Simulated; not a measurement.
**GaN: geometry relaxation (part 3 of 3)**

The same run, continued: GaN (slab, 24 atoms in the cell); DFT PBEsol, scalar-relativistic, plane waves, PAW, no spin polarisation; cutoff 420 eV, 8×4×1 k-mesh, Gaussian smearing of 0.05 eV. The structure derives from an entry of the Crystallography Open Database. It belongs to a series of runs on one base structure; here: (1 0 2) slab, atoms relaxed.

Geometry of the input (Å; fractional positions):
```
3.1826  0.0000  0.0000
0.0000  7.5680  0.0000
0.0000  0.0000  25.8648
Ga 0.5000  0.6772  0.2900
N  0.5000  0.9120  0.3206
Ga 0.0000  0.3541  0.3386
N  0.5000  0.5004  0.3450
Ga 0.0000  0.9425  0.3630
N  0.0000  0.1773  0.3936
Ga 0.5000  0.6193  0.4117
N  0.0000  0.7657  0.4180
Ga 0.5000  0.2078  0.4360
N  0.5000  0.4425  0.4667
Ga 0.0000  0.8846  0.4847
N  0.5000  0.0310  0.4910
Ga 0.0000  0.4730  0.5090
N  0.0000  0.7078  0.5397
Ga 0.5000  0.1499  0.5577
N  0.0000  0.2962  0.5640
Ga 0.5000  0.7383  0.5820
N  0.5000  0.9731  0.6127
Ga 0.0000  0.4151  0.6307
N  0.5000  0.5615  0.6370
Ga 0.0000  0.0036  0.6550
N  0.0000  0.2383  0.6857
Ga 0.5000  0.6804  0.7037
N  0.0000  0.8268  0.7100
```

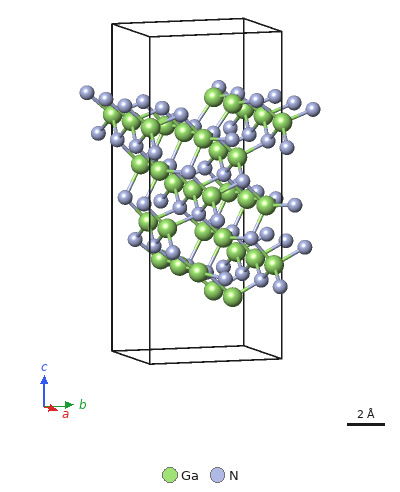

*The geometry at step 5 of the log (ball-and-stick view of the 2 × 1 repeat of the cell, with the vacuum cut short, seen slightly off an axis; bonded neighbours outside the cell are drawn too).*

### What the program printed, continued
```
  k-point 1: bands = ["-15.6893", "-15.2824", "-15.0036", "-14.7399", "-14.6306", "-14.4735", "-14.3013", "-14.2547", "-14.1771", "-14.0817", "-14.0359", "-14.0018", "-13.9501", "-13.8668", "-13.8311", "-13.5560", "-13.2366", "-13.1999", "-13.1489", "-13.1087", "-13.1041", "-13.0734", "-13.0647", "-13.0619", "-13.0519", "-13.0113", "-13.0029", "-12.9734", "-12.9209", "-12.9010", "-12.8281", "-12.7493", "-12.7263", "-12.6767", "-12.6648", "-12.6545", "-12.6149", "-12.6121", "-12.5546", "-12.5404", "-12.5402", "-12.4928", "-12.4715", "-12.4606", "-12.4582", "-12.4459", "-12.4313", "-12.4075", "-12.3898", "-12.3638", "-12.3624", "-12.3321", "-12.3169", "-12.2711", "-12.2514", "-12.2281", "-12.1126", "-12.0517", "-12.0151", "-11.9436", "-11.9139", "-11.8998", "-11.8435", "-11.8207", "-11.7783", "-11.6636", "-11.5133", "-11.2711", "-11.1111", "-10.8165", "-10.4389", "-10.0244", "-6.2124", "-5.8977", "-5.5302", "-5.2096", "-4.9637", "-4.6397", "-4.1749", "-3.9772", "-3.4107", "-3.0709", "-2.9002", "-2.4263", "-2.2736", "-2.1430", "-1.7132", "-1.6414", "-1.5251", "-1.2513", "-1.1358", "-1.0027", "-0.9214", "-0.7418", "-0.6708", "-0.5180", "-0.4761", "-0.2689", "-0.2157", "-0.1238", "0.0207", "0.1254", "0.2784", "0.2843", "0.6756", "0.7899", "0.9417", "1.1429", "2.1462", "2.7766", "3.8101", "4.2673", "4.4898", "4.8493", "5.0888", "5.3081", "5.4665", "5.7136", "5.9363", "6.0633", "6.3144", "6.4368", "6.6747", "7.0824", "7.2722", "7.4379", "7.8143", "7.9207", "7.9744", "8.1612", "8.3247", "8.3978"]
  k-point 2: bands = ["-15.6584", "-15.2917", "-14.9737", "-14.7704", "-14.6503", "-14.4630", "-14.2830", "-14.2575", "-14.2240", "-14.0817", "-14.0359", "-13.9891", "-13.9501", "-13.8687", "-13.8310", "-13.5591", "-13.2364", "-13.2000", "-13.1492", "-13.1083", "-13.1033", "-13.0676", "-13.0657", "-13.0617", "-13.0477", "-13.0093", "-13.0030", "-12.9700", "-12.9226", "-12.9131", "-12.8242", "-12.7483", "-12.7448", "-12.6841", "-12.6647", "-12.6583", "-12.6130", "-12.6025", "-12.5557", "-12.5444", "-12.5331", "-12.4941", "-12.4933", "-12.4768", "-12.4535", "-12.4470", "-12.4383", "-12.4246", "-12.4094", "-12.3789", "-12.3624", "-12.3295", "-12.3206", "-12.2741", "-12.2506", "-12.2487", "-12.1165", "-12.0562", "-12.0144", "-11.9368", "-11.9133", "-11.9117", "-11.8765", "-11.8446", "-11.7785", "-11.7157", "-11.4030", "-11.2252", "-10.9833", "-10.7806", "-10.4284", "-9.9613", "-6.2042", "-5.8681", "-5.6878", "-5.3811", "-5.2105", "-4.5220", "-4.1804", "-3.8386", "-3.3339", "-3.1000", "-2.8025", "-2.4484", "-2.1864", "-2.0987", "-1.7142", "-1.6676", "-1.6614", "-1.3347", "-1.1809", "-1.0170", "-1.0105", "-0.8493", "-0.6599", "-0.4959", "-0.4686", "-0.2711", "-0.1046", "-0.0337", "0.0328", "0.1315", "0.2881", "0.3656", "0.6225", "0.8679", "0.9903", "1.1092", "2.1591", "2.9889", "4.1944", "4.3234", "4.5721", "4.6854", "4.9284", "5.1423", "5.2984", "5.8100", "5.9022", "6.0636", "6.2565", "6.5203", "6.5566", "7.2002", "7.3340", "7.4728", "7.7170", "7.9039", "8.0763", "8.2741", "8.3022", "8.5030"]
  k-point 14: bands = ["-15.2883", "-15.0648", "-14.5851", "-14.4975", "-14.4058", "-14.2531", "-14.1199", "-14.0938", "-14.0774", "-14.0263", "-13.9961", "-13.9904", "-13.7614", "-13.6648", "-13.6051", "-13.3395", "-13.2110", "-13.1616", "-13.1390", "-13.1246", "-13.1235", "-13.0422", "-13.0044", "-12.9983", "-12.9562", "-12.9360", "-12.9088", "-12.8809", "-12.8362", "-12.8181", "-12.7193", "-12.6911", "-12.6518", "-12.6227", "-12.6048", "-12.5661", "-12.5481", "-12.5367", "-12.5337", "-12.5027", "-12.4844", "-12.4713", "-12.4434", "-12.4245", "-12.4071", "-12.3837", "-12.3699", "-12.3642", "-12.3563", "-12.2962", "-12.2700", "-12.1584", "-12.1223", "-12.0315", "-12.0300", "-11.9815", "-11.9302", "-11.9267", "-11.8895", "-11.8425", "-11.7710", "-11.6007", "-11.3545", "-11.3068", "-11.0852", "-10.9519", "-10.7413", "-10.7097", "-10.6069", "-10.4138", "-10.2432", "-9.9555", "-6.4954", "-6.0448", "-5.8561", "-5.5933", "-5.4319", "-5.4007", "-5.0489", "-5.0375", "-4.8696", "-4.6823", "-4.1272", "-4.0723", "-3.3822", "-3.2537", "-2.9692", "-2.8148", "-2.6467", "-2.5483", "-2.3499", "-2.1884", "-2.0766", "-1.9921", "-1.7840", "-1.6025", "-1.4415", "-1.3192", "-1.2833", "-0.9898", "-0.9380", "-0.8063", "-0.6537", "-0.2071", "0.3573", "0.6077", "0.8608", "1.2026", "1.8365", "2.1525", "3.2517", "4.8224", "5.3149", "5.6406", "5.9563", "5.9580", "5.9844", "6.1615", "6.5359", "6.6180", "6.9162", "6.9617", "7.3810", "7.4943", "7.7053", "8.0101", "8.1745", "8.2130", "8.6137", "8.6292", "8.7016", "8.8042"]
--- Relaxed structure (7 steps of the walk, 7 accepted, 0 SCFs on fresh bases) ---
  F+E_penalty+E_count = -49464.76305066 eV   max|allowed force component| = 6.009e-3 eV/Å
  atoms:
    - { symbol: Ga, position: [0.5, 0.6991639182524318, 0.2869808128055349] }
    - { symbol: N, position: [0.5, 0.9153782723956492, 0.3205285000980847] }
    - { symbol: Ga, position: [0.0, 0.3697895391343383, 0.34978026156549696] }
    - { symbol: N, position: [0.5, 0.5001147317194612, 0.34156547668163284] }
    - { symbol: Ga, position: [0.0, 0.942106832194158, 0.3590079249008418] }
    - { symbol: N, position: [0.0, 0.17505930607824255, 0.3940311906299028] }
    - { symbol: Ga, position: [0.5, 0.6282253753845701, 0.41315773593325705] }
    - { symbol: N, position: [0.0, 0.7680605776772887, 0.4174300132836103] }
    - { symbol: Ga, position: [0.5, 0.20273325290976368, 0.4380273275414113] }
    - { symbol: N, position: [0.5, 0.44203019566184926, 0.46516914557233935] }
    - { symbol: Ga, position: [0.0, 0.8823519459388028, 0.4855079086023413] }
    - { symbol: N, position: [0.5, 0.02752957845296333, 0.4915388830536368] }
    - { symbol: Ga, position: [0.0, 0.4695917586825515, 0.5093209010063556] }
    - { symbol: N, position: [0.0, 0.7046430279007146, 0.5391618399938308] }
    - { symbol: Ga, position: [0.5, 0.14590785297389786, 0.5600190125998592] }
    - { symbol: N, position: [0.0, 0.29238138807894315, 0.5625352133019657] }
    - { symbol: Ga, position: [0.5, 0.7353643514736712, 0.5822437645033751] }
    - { symbol: N, position: [0.5, 0.9678765976616462, 0.613948794673936] }
    - { symbol: Ga, position: [0.0, 0.4053944541897469, 0.6321536874495638] }
    - { symbol: N, position: [0.5, 0.5524271460059428, 0.6353836313163107] }
    - { symbol: Ga, position: [0.0, 0.004677092329413553, 0.6598116908667022] }
    - { symbol: N, position: [0.0, 0.2366632241009928, 0.6846243898700155] }
    - { symbol: Ga, position: [0.5, 0.7007387555715642, 0.6956712302858286] }
    - { symbol: N, position: [0.0, 0.810057975631397, 0.7084272384641654] }
```

### Trajectory as extended XYZ (Å, eV, eV/Å), 4 of the 7 frames kept, from step=1 to step=7
```
24
Lattice="3.1826 0.0000 0.0000 0.0000 7.5680 0.0000 0.0000 0.0000 25.8648" Properties=species:S:1:pos:R:3:forces:R:3 step=1 energy=-49463.54588
Ga    1.5913    5.1252    7.5000    0.0000   1.7254  -0.2630
N     1.5913    6.9020    8.2930    0.0000  -0.5386   0.4390
Ga    0.0000    2.6796    8.7590    0.0000   0.1335   1.6262
N     1.5913    3.7872    8.9224    0.0000  -1.4138  -0.7819
Ga    0.0000    7.1328    9.3885    0.0000  -0.6037  -1.5719
N     0.0000    1.3415   10.1814    0.0000   0.5368  -0.7096
Ga    1.5913    4.6871   10.6475    0.0000   0.6331   0.9343
N     0.0000    5.7947   10.8109    0.0000  -0.4593   0.1663
Ga    1.5913    1.5723   11.2770    0.0000   0.0686   0.4421
N     1.5913    3.3491   12.0699    0.0000  -0.0476  -0.4312
Ga    0.0000    6.6947   12.5359    0.0000  -0.1999   0.2560
N     1.5913    0.2342   12.6994    0.0000   0.0350  -0.5010
Ga    0.0000    3.5799   13.1654    0.0000  -0.1176   0.3758
N     0.0000    5.3566   13.9584    0.0000  -0.0395  -0.2335
Ga    1.5913    1.1342   14.4244    0.0000   0.1552   0.5974
N     0.0000    2.2418   14.5879    0.0000   0.0912  -0.7813
Ga    1.5913    5.5874   15.0539    0.0000   0.2556   0.4075
N     1.5913    7.3642   15.8469    0.0000  -0.1714  -0.6312
Ga    0.0000    3.1418   16.3129    0.0000  -0.8681   1.0716
N     1.5913    4.2493   16.4763    0.0000  -0.2682   0.0830
Ga    0.0000    0.0269   16.9424    0.0000   0.5720   1.2134
N     0.0000    1.8037   17.7353    0.0000   0.2092  -0.9431
Ga    1.5913    5.1493   18.2014    0.0000   2.6117  -0.8428
N     0.0000    6.2569   18.3648    0.0000  -2.2995   0.0782
24
Lattice="3.1826 0.0000 0.0000 0.0000 7.5680 0.0000 0.0000 0.0000 25.8648" Properties=species:S:1:pos:R:3:forces:R:3 step=3 energy=-49464.72779
Ga    1.5913    5.3242    7.4037    0.0000  -0.2468   0.0799
N     1.5913    6.9663    8.2610    0.0000  -0.0766   0.0367
Ga    0.0000    2.7862    9.0871    0.0000   0.5715  -0.5222
N     1.5913    3.7946    8.8374    0.0000  -0.1315   0.0305
Ga    0.0000    7.1100    9.2677    0.0000   0.2792   0.2369
N     0.0000    1.3218   10.1973    0.0000  -0.3851   0.2142
Ga    1.5913    4.7401   10.6817    0.0000   0.1210  -0.0185
N     0.0000    5.8070   10.7897    0.0000   0.0185  -0.0171
Ga    1.5913    1.5397   11.3394    0.0000  -0.0739  -0.1093
N     1.5913    3.3479   12.0411    0.0000  -0.0061   0.0132
Ga    0.0000    6.6738   12.5524    0.0000   0.0545  -0.0784
N     1.5913    0.2073   12.7043    0.0000  -0.0784   0.1217
Ga    0.0000    3.5603   13.1855    0.0000  -0.0187  -0.0813
N     0.0000    5.3397   13.9448    0.0000  -0.0320   0.0978
Ga    1.5913    1.1012   14.4732    0.0000   0.0381   0.0338
N     0.0000    2.2120   14.5480    0.0000  -0.0563   0.0604
Ga    1.5913    5.5645   15.0674    0.0000  -0.0526  -0.0682
N     1.5913    7.3305   15.8738    0.0000  -0.0816   0.1048
Ga    0.0000    3.0456   16.3622    0.0000   0.2653  -0.1703
N     1.5913    4.1692   16.4413    0.0000   0.0187  -0.1339
Ga    0.0000    0.0311   17.0686    0.0000   0.0816   0.0154
N     0.0000    1.7891   17.7200    0.0000  -0.2337   0.1062
Ga    1.5913    5.3107   17.9796    0.0000  -0.1679   0.1204
N     0.0000    6.1198   18.3277    0.0000   0.1926  -0.0739
24
Lattice="3.1826 0.0000 0.0000 0.0000 7.5680 0.0000 0.0000 0.0000 25.8648" Properties=species:S:1:pos:R:3:forces:R:3 step=5 energy=-49464.76269
Ga    1.5913    5.2919    7.4237    0.0000   0.0198   0.0003
N     1.5913    6.9326    8.2871    0.0000  -0.0258   0.0192
Ga    0.0000    2.7965    9.0449    0.0000   0.0234   0.0078
N     1.5913    3.7869    8.8370    0.0000  -0.0346  -0.0208
Ga    0.0000    7.1272    9.2876    0.0000   0.0242  -0.0324
N     0.0000    1.3248   10.1915    0.0000  -0.0066  -0.0063
Ga    1.5913    4.7513   10.6855    0.0000   0.0360   0.0165
N     0.0000    5.8127   10.7968    0.0000  -0.0311  -0.0003
Ga    1.5913    1.5350   11.3288    0.0000  -0.0112   0.0160
N     1.5913    3.3451   12.0327    0.0000  -0.0039  -0.0044
Ga    0.0000    6.6773   12.5574    0.0000   0.0100   0.0038
N     1.5913    0.2086   12.7135    0.0000   0.0005  -0.0103
Ga    0.0000    3.5538   13.1740    0.0000  -0.0039   0.0096
N     0.0000    5.3329   13.9450    0.0000  -0.0023  -0.0032
Ga    1.5913    1.1036   14.4847    0.0000   0.0005   0.0032
N     0.0000    2.2123   14.5502    0.0000  -0.0013  -0.0033
Ga    1.5913    5.5645   15.0592    0.0000   0.0116   0.0007
N     1.5913    7.3243   15.8801    0.0000   0.0066  -0.0079
Ga    0.0000    3.0669   16.3508    0.0000   0.0080   0.0051
N     1.5913    4.1806   16.4325    0.0000  -0.0066   0.0151
Ga    0.0000    0.0369   17.0662    0.0000  -0.0083   0.0055
N     0.0000    1.7920   17.7105    0.0000  -0.0010  -0.0113
Ga    1.5913    5.3045   17.9919    0.0000  -0.0102   0.0003
N     0.0000    6.1307   18.3231    0.0000   0.0062  -0.0029
24
Lattice="3.1826 0.0000 0.0000 0.0000 7.5680 0.0000 0.0000 0.0000 25.8648" Properties=species:S:1:pos:R:3:forces:R:3 step=7 energy=-49464.76305
Ga    1.5913    5.2913    7.4227    0.0000  -0.0060  -0.0023
N     1.5913    6.9276    8.2904    0.0000   0.0033   0.0006
Ga    0.0000    2.7986    9.0470    0.0000   0.0023   0.0016
N     1.5913    3.7849    8.8345    0.0000   0.0005  -0.0039
Ga    0.0000    7.1299    9.2857    0.0000   0.0004   0.0014
N     0.0000    1.3249   10.1915    0.0000  -0.0020  -0.0022
Ga    1.5913    4.7544   10.6863    0.0000  -0.0017  -0.0033
N     0.0000    5.8127   10.7968    0.0000   0.0011   0.0004
Ga    1.5913    1.5343   11.3295    0.0000   0.0018   0.0016
N     1.5913    3.3453   12.0315    0.0000  -0.0014   0.0029
Ga    0.0000    6.6777   12.5576    0.0000   0.0002   0.0041
N     1.5913    0.2083   12.7136    0.0000   0.0020  -0.0017
Ga    0.0000    3.5539   13.1735    0.0000  -0.0014   0.0030
N     0.0000    5.3328   13.9453    0.0000   0.0007  -0.0031
Ga    1.5913    1.1042   14.4848    0.0000   0.0015   0.0019
N     0.0000    2.2128   14.5499    0.0000  -0.0001  -0.0019
Ga    1.5913    5.5653   15.0596    0.0000  -0.0007   0.0019
N     1.5913    7.3249   15.8797    0.0000  -0.0008  -0.0032
Ga    0.0000    3.0680   16.3505    0.0000  -0.0004  -0.0003
N     1.5913    4.1808   16.4341    0.0000  -0.0022  -0.0049
Ga    0.0000    0.0354   17.0659    0.0000  -0.0006   0.0032
N     0.0000    1.7911   17.7077    0.0000  -0.0004   0.0000
Ga    1.5913    5.3032   17.9934    0.0000   0.0037   0.0034
N     0.0000    6.1305   18.3233    0.0000   0.0003   0.0008
```

### Key numbers

```json
{"quantity": "outcome", "value": "converged"}
{"quantity": "electrons treated", "value": "216"}
{"quantity": "free energy", "value": "−49464.7631 eV"}
{"quantity": "work function, top face", "value": "6.61 eV"}
{"quantity": "work function, bottom face", "value": "4.90 eV"}
{"quantity": "Fermi energy", "value": "1.235 eV"}
{"quantity": "gap on the k-point mesh", "value": "none (metallic)"}
{"quantity": "final volume", "value": "622.98 Å³"}
{"quantity": "work function (upper face)", "value": "6.61 eV"}
{"quantity": "largest force (length of the vector) at the end", "value": "0.006 eV/Å"}
{"quantity": "hardware", "value": "2 threads of Arm Neoverse V2, 24 GiB of memory available, shared host"}
{"quantity": "wall time", "value": "13 min (CPU time 26 min)"}
{"quantity": "peak memory", "value": "1.7 GiB"}
```
